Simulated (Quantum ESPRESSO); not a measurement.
Single-point calculation of LiB

System: LiB (4 atoms in the cell).
Method: Kohn-Sham DFT of a periodic cell, PBE, SSSP 1.3 efficiency PBE, no spin polarisation (Quantum ESPRESSO 7.5).

The structure derives from a Materials Project entry.

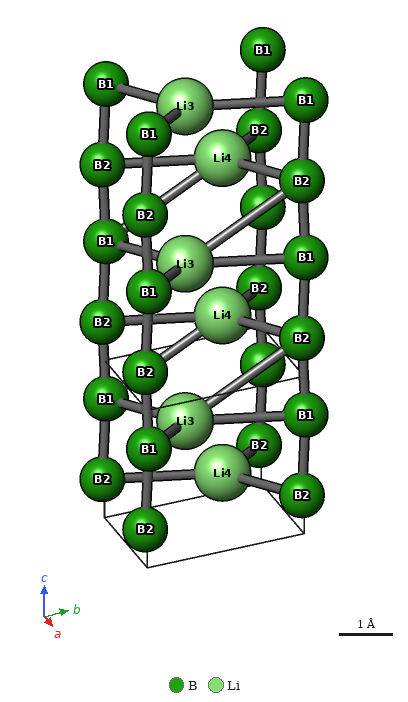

Figure 1. The structure as given in the input (ball-and-stick view of the cell of the calculation, repeated 1 × 1 × 3, seen slightly off an axis; atoms are numbered from 1 in the order of the input).

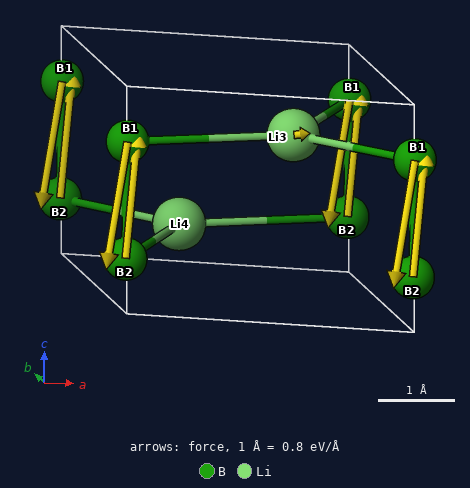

Figure 2. Forces on the atoms as yellow arrows (ball-and-stick view of the cell of the calculation, seen slightly off an axis; atoms are numbered from 1 in the order of the input); the smallest are left out. The largest act on B1 (1.40 eV/Å); B2 (1.39 eV/Å). The geometry is not a stationary point of this energy.

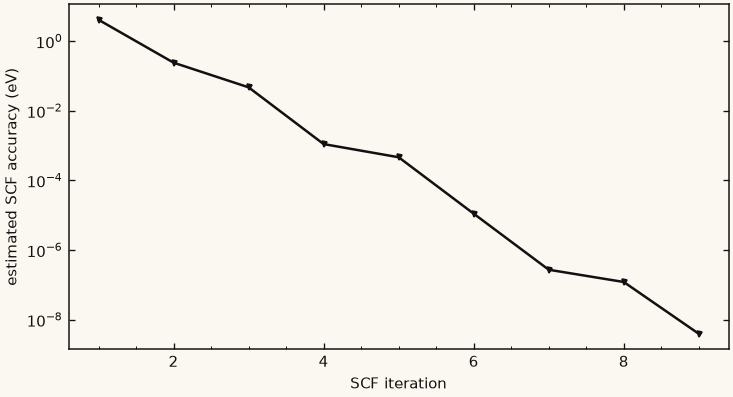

Figure 3. Convergence of the self-consistent field: estimated SCF accuracy against the iteration. The field takes 9 iterations in all.

These pictures come from the run below.

**The input**
```
&CONTROL
  calculation = 'scf'
  prefix = 'pwscf'
  outdir = './tmp'
  pseudo_dir = './pseudo'
  tprnfor = .true.
  tstress = .true.
  disk_io = 'nowf'
/
&SYSTEM
  ibrav = 0
  nat = 4
  ntyp = 2
  ecutwfc = 55
  ecutrho = 440
  nbnd = 12
  occupations = 'smearing'
  smearing = 'fd'
  degauss = 0.00367493
/
&ELECTRONS
  conv_thr = 8d-10
  electron_maxstep = 120
  mixing_beta = 0.5
/
ATOMIC_SPECIES
B     10.8100 b_pbe_v1.4.uspp.F.UPF
Li     6.9400 li_pbe_v1.4.uspp.F.UPF
CELL_PARAMETERS angstrom
   4.0097038260    0.0000000000    0.0000000000
  -2.0048519130    3.4725053749    0.0000000000
   0.0000000000    0.0000000000    3.0953802200
ATOMIC_POSITIONS crystal
B      0.0044010000    0.0085300000    0.7554390000
B     -0.0069570000   -0.0119050000    0.2442180000
Li     0.6556280000    0.3350620000    0.7501300000
Li     0.3324800000    0.6616680000    0.2472470000
K_POINTS automatic
8 8 9 0 0 0
```

Command:
```bash
OMP_NUM_THREADS=1 pw.x -in pw.in > pw.out
```

**The program's output**
```
This program is part of the open-source Quantum ESPRESSO suite
     for quantum simulation of materials; please cite
         "P. Giannozzi et al., J. Phys.:Condens. Matter 21 395502 (2009);
         "P. Giannozzi et al., J. Phys.:Condens. Matter 29 465901 (2017);
         "P. Giannozzi et al., J. Chem. Phys. 152 154105 (2020);
          URL
     in publications or presentations arising from this work. More details at

     G-vector sticks info
     --------------------
     sticks:   dense  smooth     PW     G-vecs:    dense   smooth      PW
     Sum        1735     859    253                45285    16017    2595

     Using Slab Decomposition

     bravais-lattice index     =            0
     lattice parameter (alat)  =       7.5772  a.u.
     unit-cell volume          =     290.8478 (a.u.)^3
     number of atoms/cell      =            4
     number of atomic types    =            2
     number of electrons       =        12.00
     number of Kohn-Sham states=           12
     kinetic-energy cutoff     =      55.0000  Ry
     charge density cutoff     =     440.0000  Ry
     scf convergence threshold =      8.0E-10
     mixing beta               =       0.5000
     number of iterations used =            8  plain     mixing
     Exchange-correlation=  SLA  PW   PBX  PBC
                           (   1   4   3   4   0   0   0)

     celldm(1)=   7.577242  celldm(2)=   0.000000  celldm(3)=   0.000000
     celldm(4)=   0.000000  celldm(5)=   0.000000  celldm(6)=   0.000000

     crystal axes: (cart. coord. in units of alat)
               a(1) = (   1.000000   0.000000   0.000000 )
               a(2) = (  -0.500000   0.866025   0.000000 )
               a(3) = (   0.000000   0.000000   0.771972 )

     reciprocal axes: (cart. coord. in units 2 pi/alat)
               b(1) = (  1.000000  0.577350 -0.000000 )
               b(2) = (  0.000000  1.154701  0.000000 )
               b(3) = (  0.000000 -0.000000  1.295383 )

     PseudoPot. # 1 for B  read from file:
     b_pbe_v1.4.uspp.F.UPF
     Pseudo is Ultrasoft + core correction, Zval =  3.0
     Generated by new atomic code, or converted to UPF format
     Using radial grid of  781 points,  4 beta functions with:
                l(1) =   0
                l(2) =   0
                l(3) =   1
                l(4) =   1
     Q(r) pseudized with  8 coefficients,  rinner =    1.100   1.100   1.100

     PseudoPot. # 2 for Li read from file:
     li_pbe_v1.4.uspp.F.UPF
     Pseudo is Ultrasoft, Zval =  3.0
     Generated by new atomic code, or converted to UPF format
     Using radial grid of  751 points,  5 beta functions with:
                l(1) =   0
                l(2) =   0
                l(3) =   0
                l(4) =   1
                l(5) =   1
     Q(r) pseudized with 10 coefficients,  rinner =    1.150   1.150   1.150

     atomic species   valence    mass     pseudopotential
     B                 3.00    10.81000     B ( 1.00)
     Li                3.00     6.94000     Li( 1.00)

     No symmetry found

   Cartesian axes

     site n.     atom                  positions (alat units)
         1        B      tau(   1) = (   0.0001360   0.0073872   0.5831780  )
         2        B      tau(   2) = (  -0.0010045  -0.0103100   0.1885295  )
         3        Li     tau(   3) = (   0.4880970   0.2901722   0.5790796  )
         4        Li     tau(   4) = (   0.0016460   0.5730213   0.1908678  )

     number of k points=   290  Fermi-Dirac smearing, width (Ry)=  0.0037

     Number of k-points >= 100: set verbosity='high' to print them.

     Dense  grid:    45285 G-vectors     FFT dimensions: (  54,  54,  40)

     Smooth grid:    16017 G-vectors     FFT dimensions: (  36,  36,  27)

     Initial potential from superposition of free atoms

     starting charge      11.0980, renormalised to      12.0000
     Starting wfcs are   18 randomized atomic wfcs

     Self-consistent Calculation

     iteration #  1     ecut=    55.00 Ry     beta= 0.50
     Davidson diagonalization with overlap
     ethr =  1.00E-02,  avg # of iterations =  2.8

     total energy              =     -41.72254889 Ry
     estimated scf accuracy    <       0.30085378 Ry

     iteration #  2     ecut=    55.00 Ry     beta= 0.50
     Davidson diagonalization with overlap
     ethr =  2.51E-03,  avg # of iterations =  1.9

     total energy              =     -41.77212355 Ry
     estimated scf accuracy    <       0.01749342 Ry

     iteration #  3     ecut=    55.00 Ry     beta= 0.50
     Davidson diagonalization with overlap
     ethr =  1.46E-04,  avg # of iterations =  3.4

     total energy              =     -41.77550581 Ry
     estimated scf accuracy    <       0.00345336 Ry

     iteration #  4     ecut=    55.00 Ry     beta= 0.50
     Davidson diagonalization with overlap
     ethr =  2.88E-05,  avg # of iterations =  3.5

     total energy              =     -41.77613108 Ry
     estimated scf accuracy    <       0.00007990 Ry

     iteration #  5     ecut=    55.00 Ry     beta= 0.50
     Davidson diagonalization with overlap
     c_bands:  1 eigenvalues not converged
     c_bands:  1 eigenvalues not converged
     c_bands:  1 eigenvalues not converged
     ethr =  6.66E-07,  avg # of iterations =  6.5

     total energy              =     -41.77623859 Ry
     estimated scf accuracy    <       0.00003381 Ry

     iteration #  6     ecut=    55.00 Ry     beta= 0.50
     Davidson diagonalization with overlap
     ethr =  2.82E-07,  avg # of iterations =  1.9

     total energy              =     -41.77624594 Ry
     estimated scf accuracy    <       0.00000081 Ry

     iteration #  7     ecut=    55.00 Ry     beta= 0.50
     Davidson diagonalization with overlap
     ethr =  6.77E-09,  avg # of iterations =  3.7

     total energy              =     -41.77624657 Ry
     estimated scf accuracy    <       0.00000002 Ry

     iteration #  8     ecut=    55.00 Ry     beta= 0.50
     Davidson diagonalization with overlap
     ethr =  1.82E-10,  avg # of iterations =  3.7

     total energy              =     -41.77624658 Ry
     estimated scf accuracy    <          8.5E-09 Ry

     iteration #  9     ecut=    55.00 Ry     beta= 0.50
     Davidson diagonalization with overlap
     ethr =  7.12E-11,  avg # of iterations =  2.0

     End of self-consistent calculation

     Number of k-points >= 100: set verbosity='high' to print the bands.

     the Fermi energy is     4.3911 ev

!    total energy              =     -41.77624658 Ry
     estimated scf accuracy    <          2.9E-10 Ry
     smearing contrib. (-TS)   =      -0.00049438 Ry
     internal energy E=F+TS    =     -41.77575220 Ry

     The total energy is F=E-TS. E is the sum of the following terms:
     one-electron contribution =     -13.73154262 Ry
     hartree contribution      =       7.89234179 Ry
     xc contribution           =     -12.76390911 Ry
     ewald contribution        =     -23.17264227 Ry

     convergence has been achieved in   9 iterations

     Forces acting on atoms (cartesian axes, Ry/au):

     atom    1 type  1   force =    -0.00582408   -0.01144020   -0.05286363
     atom    2 type  1   force =     0.00197153    0.01116278    0.05290813
     atom    3 type  2   force =     0.00698433    0.00214628    0.00087107
     atom    4 type  2   force =    -0.00313178   -0.00186886   -0.00091557

     Total force =     0.077171     Total SCF correction =     0.000001

     Computing stress (Cartesian axis) and pressure

          total   stress  (Ry/bohr**3)                   (kbar)     P=        8.91
   0.00006728   0.00000540  -0.00000210            9.90        0.79       -0.31
   0.00000540  -0.00007540  -0.00002233            0.79      -11.09       -3.29
  -0.00000210  -0.00002233   0.00018986           -0.31       -3.29       27.93

=------------------------------------------------------------------------------=
   JOB DONE.
=------------------------------------------------------------------------------=
```

**Key numbers**

| quantity | value |
| --- | --- |
| outcome | converged |
| space group (tolerance 0.01 Å) | P1 (1) |
| electrons treated | 12 |
| free energy | −568.3948 eV |
| Fermi energy | 4.391 eV |
| gap on the k-point mesh | none (metallic) |
| pressure | 0.89 GPa |
| largest force (length of the vector) | 1.399 eV/Å |
| hardware | 1 thread of Arm Neoverse V1, 24 GiB of memory available, shared host |
| wall time | 98 s |
| peak memory | 0.18 GiB |
